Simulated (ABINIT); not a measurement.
# Optical-spectrum calculation, with input and output: Te (part 1 of 2)

- system: Te (3 atoms in the cell)
- method: Kohn-Sham DFT of a periodic cell, LDA, PseudoDojo NC SR LDA v0.4.1 standard, no spin polarisation (ABINIT 10.8.3)

The structure derives from an entry of the Crystallography Open Database.

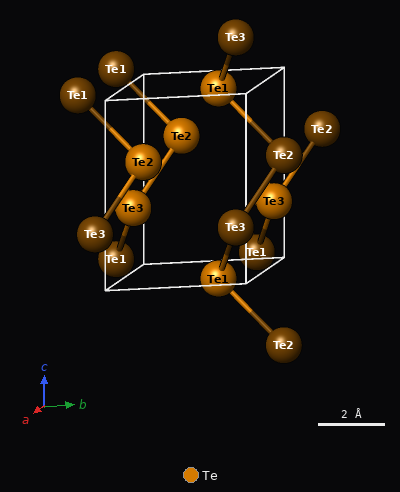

The structure as given in the input (ball-and-stick view of the cell of the calculation, seen slightly off an axis; neighbours outside the cell are drawn fainter; atoms are numbered from 1 in the order of the input). An atom can appear more than once, as a periodic image. Near neighbours in the periodic cell (some may lie outside the picture): Te has 2 Te at 2.86 Å.

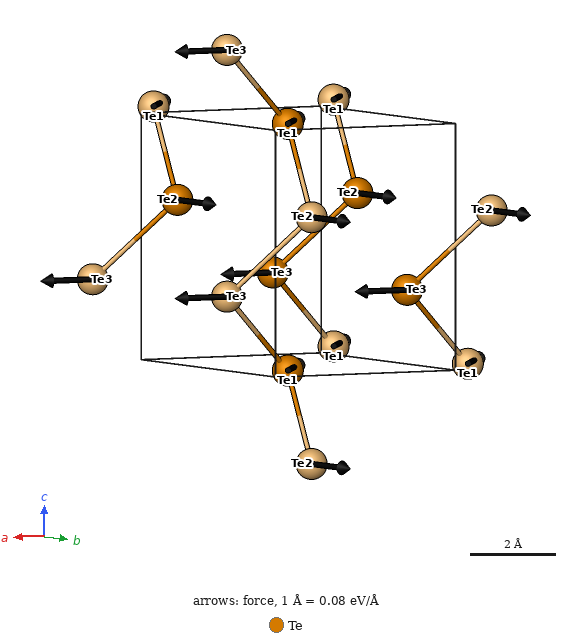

Forces on the atoms as black arrows (ball-and-stick view of the cell of the calculation, seen at an oblique angle; neighbours outside the cell are drawn fainter; atoms are numbered from 1 in the order of the input). The largest act on all 3 Te atoms (0.10 eV/Å). The geometry is not a stationary point of this energy.

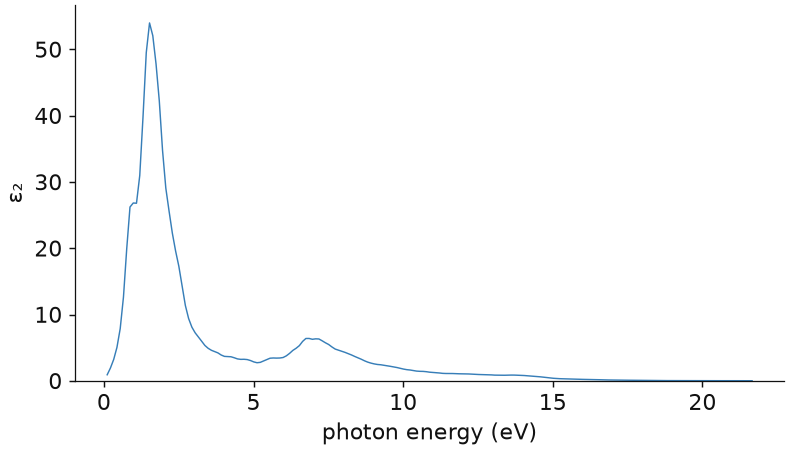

Imaginary part of the dielectric function (first component that the program prints). The highest peak, 54.0, lies at 1.52 eV.

The input that produced these results follows, with the program's output.

Input:
```
# Datasets
ndtset 3

# Pseudopotentials
pp_dirpath "./"
pseudos "Te.upf"

# Structure
acell 8.4168401591 8.4168401592 11.1947375623
rprim
     1.0000000000     0.0000000000     0.0000000000
    -0.5000000000     0.8660254038     0.0000000000
     0.0000000000     0.0000000000     1.0000000000
ntypat 1
znucl 52
natom 3
typat 1 1 1
xred
   0.7310000000   0.7310000000            0.0
            0.0   0.2690000000            2/3
   0.2690000000            0.0            1/3

# Plane-wave basis
ecut 952.398519 eV

# k points
ngkpt 8 8 6
nshiftk 1
shiftk 0.0 0.0 0.5
istwfk *1

# Exchange and correlation
ixc 7

# Bands and occupations
occopt 1

# SCF cycle
nstep 80
diemac 6.0

# Output
iomode 3
prteig 0
prtebands 0

# Dataset 1: ground state
nband1 24
tolvrs1 1.0e-12
prtden1 1
prtwf1 0
kptopt1 1

# Dataset 2: empty bands at fixed density
iscf2 -2
getden2 1
nband2 40
nbdbuf2 4
tolwfr2 1.0e-12
nstep2 120
prtden2 0
kptopt2 1

# Dataset 3: wave functions and velocity matrix elements in the full zone
optdriver3 8
wfk_task3 "wfk_optics_fullbz"
getwfk3 2
nband3 36
kptopt3 1
prtevk3 1
inclvkb3 2
```

File optic.abi:
```
&FILES
 ddkfile_1 = 'runo_DS3_1_EVK.nc',
 ddkfile_2 = 'runo_DS3_2_EVK.nc',
 ddkfile_3 = 'runo_DS3_3_EVK.nc',
 wfkfile = 'runo_DS3_WFK.nc'
/
&PARAMETERS
 broadening = 0.007350,
 domega = 0.002,
 maxomega = 0.8,
 scissor = 0.000000,
 tolerance = 0.002
/
&COMPUTATIONS
 num_lin_comp = 2,
 lin_comp = 11,33,
 num_nonlin_comp = 2,
 nonlin_comp = 333,311
/
```

Launch command:
```bash
abinit run.abi > log 2>&1
optic optic.abi > optic.log 2>&1
```

Output:
```
.Version 10.8.3 of ABINIT
 DATASET    1 : space group P3_1 2 1 (#152); Bravais hP (primitive hexag.)
================================================================================
 Values of the parameters that define the memory need for DATASET  1.
     intxc =       0    ionmov =       0      iscf =       7    lmnmax =       6
     lnmax =       6     mgfft =      60  mpssoang =       3    mqgrid =    3001
     natom =       3  nloc_mem =       1    nspden =       1   nspinor =       1
    nsppol =       1      nsym =       6    n1xccc =    2501    ntypat =       1
    occopt =       1   xclevel =       1
       mpw =        6822          nfft =      138240          nkpt =          45
================================================================================
================================================================================

 DATASET    2 : space group P3_1 2 1 (#152); Bravais hP (primitive hexag.)
================================================================================
 Values of the parameters that define the memory need for DATASET  2.
     intxc =       0    ionmov =       0      iscf =      -2    lmnmax =       6
     lnmax =       6     mgfft =      60  mpssoang =       3    mqgrid =    3001
     natom =       3  nloc_mem =       1    nspden =       1   nspinor =       1
    nsppol =       1      nsym =       6    n1xccc =    2501    ntypat =       1
    occopt =       1   xclevel =       1
       mpw =        6822          nfft =      138240          nkpt =          45
================================================================================
================================================================================

 DATASET    3 : space group P3_1 2 1 (#152); Bravais hP (primitive hexag.)
================================================================================
 Values of the parameters that define the memory need for DATASET  3.
     intxc =       0    ionmov =       0      iscf =       7    lmnmax =       6
     lnmax =       6     mgfft =      60  mpssoang =       3    mqgrid =    3001
     natom =       3  nloc_mem =       1    nspden =       1   nspinor =       1
    nsppol =       1      nsym =       6    n1xccc =    2501    ntypat =       1
    occopt =       1   xclevel =       1
       mpw =        6822          nfft =      138240          nkpt =          45
================================================================================
================================================================================

--------------------------------------------------------------------------------
------------- Echo of variables that govern the present computation ------------
--------------------------------------------------------------------------------
 -outvars: echo values of preprocessed input variables --------
            acell      8.4168401591E+00  8.4168401592E+00  1.1194737562E+01 Bohr
              amu      1.27600000E+02
           diemac      6.00000000E+00
             ecut      3.50000000E+01 Hartree
           getden1          0
           getden2          1
           getden3          0
           getwfk1          0
           getwfk2          0
           getwfk3          2
             iscf1          7
             iscf2         -2
             iscf3          7
              ixc           7
           jdtset        1    2    3
         kptrlatt        8    0    0      0    8    0      0    0    6
          kptrlen      6.71684254E+01
            natom           3
            nband1         24
            nband2         40
            nband3         36
           nbdbuf1          0
           nbdbuf2          4
           nbdbuf3          0
           ndtset           3
            ngfft          48      48      60
             nkpt          45
            nstep1         80
            nstep2        120
            nstep3         80
             nsym           6
           ntypat           1
        optdriver1          0
        optdriver2          0
        optdriver3          8
           prtden1          1
           prtden2          0
           prtden3          1
        prtebands           0
           prteig           0
           prtevk1          0
           prtevk2          0
           prtevk3          1
            prtwf1          0
            prtwf2          1
            prtwf3          1
            rprim      1.0000000000E+00  0.0000000000E+00  0.0000000000E+00
                      -5.0000000000E-01  8.6602540380E-01  0.0000000000E+00
                       0.0000000000E+00  0.0000000000E+00  1.0000000000E+00
           shiftk      0.00000000E+00  0.00000000E+00  5.00000000E-01
          spgroup         152
           tolvrs1     1.00000000E-12
           tolvrs2     0.00000000E+00
           tolvrs3     0.00000000E+00
           tolwfr1     0.00000000E+00
           tolwfr2     1.00000000E-12
           tolwfr3     0.00000000E+00
            typat      1  1  1
         wfk_task1          0
         wfk_task2          0
         wfk_task3          7
           xangst      1.6279369989E+00  2.8196695937E+00  0.0000000000E+00
                      -5.9906299960E-01  1.0376075523E+00  3.9493333307E+00
                       1.1981259992E+00  0.0000000000E+00  1.9746666653E+00
            xcart      3.0763550781E+00  5.3284032976E+00  0.0000000000E+00
                      -1.1320650014E+00  1.9607941000E+00  7.4631583749E+00
                       2.2641300028E+00  0.0000000000E+00  3.7315791874E+00
             xred      7.3100000000E-01  7.3100000000E-01  0.0000000000E+00
                      -1.1460398131E-17  2.6900000000E-01  6.6666666667E-01
                       2.6900000000E-01  0.0000000000E+00  3.3333333333E-01
            znucl       52.00000

================================================================================

 chkinp: Checking input parameters for consistency, jdtset=   1.

 chkinp: Checking input parameters for consistency, jdtset=   2.

 chkinp: Checking input parameters for consistency, jdtset=   3.

================================================================================
== DATASET  1 ==================================================================

--- !DatasetInfo
iteration_state: {dtset: 1, }
dimensions: {natom: 3, nkpt: 45, mband: 24, nsppol: 1, nspinor: 1, nspden: 1, mpw: 6822, }
cutoff_energies: {ecut:  35.0, pawecutdg:  -1.0, }
electrons: {nelect:   4.80000000E+01, charge:   0.00000000E+00, occopt:   1.00000000E+00, tsmear:   1.00000000E-02, }
meta: {optdriver: 0, ionmov: 0, optcell: 0, iscf: 7, paral_kgb: 0, }
...

 Exchange-correlation functional for the present dataset will be:
  LDA: Perdew-Wang 92 LSD fit to Ceperley-Alder data - ixc=7
  J.P.Perdew and Y.Wang, PRB 45, 13244 (1992)

 Real(R)+Recip(G) space primitive vectors, cartesian coordinates (Bohr,Bohr^-1):
 R(1)=  8.4168402  0.0000000  0.0000000  G(1)=  0.1188094  0.0685947  0.0000000
 R(2)= -4.2084201  7.2891974  0.0000000  G(2)=  0.0000000  0.1371893  0.0000000
 R(3)=  0.0000000  0.0000000 11.1947376  G(3)=  0.0000000  0.0000000  0.0893277
 Unit cell volume ucvol=  6.8681964E+02 bohr^3
 Angles (23,13,12)=  9.00000000E+01  9.00000000E+01  1.20000000E+02 degrees

 getcut: wavevector=  0.0000  0.0000  0.0000  ngfft=  48  48  60
         ecut(hartree)=     35.000   => boxcut(ratio)=   2.01251

--- Pseudopotential description ------------------------------------------------
- pspini: atom type   1  psp file is ./Te.upf
  52.00000  16.00000  180309                  znucl, zion, pspdat
12 -1012 2 -1 1278                            pspcod,pspxc,lmax,lloc,mmax
     nproj     2     2     2

   5.20634819E+03                                ecore*ucvol(ha*bohr**3)
--------------------------------------------------------------------------------

================================================================================

--- !BeginCycle
iteration_state: {dtset: 1, }
solver: {iscf: 7, nstep: 80, nline: 4, wfoptalg: 0, }
tolerances: {tolvrs: 1.00E-12, }
...
```
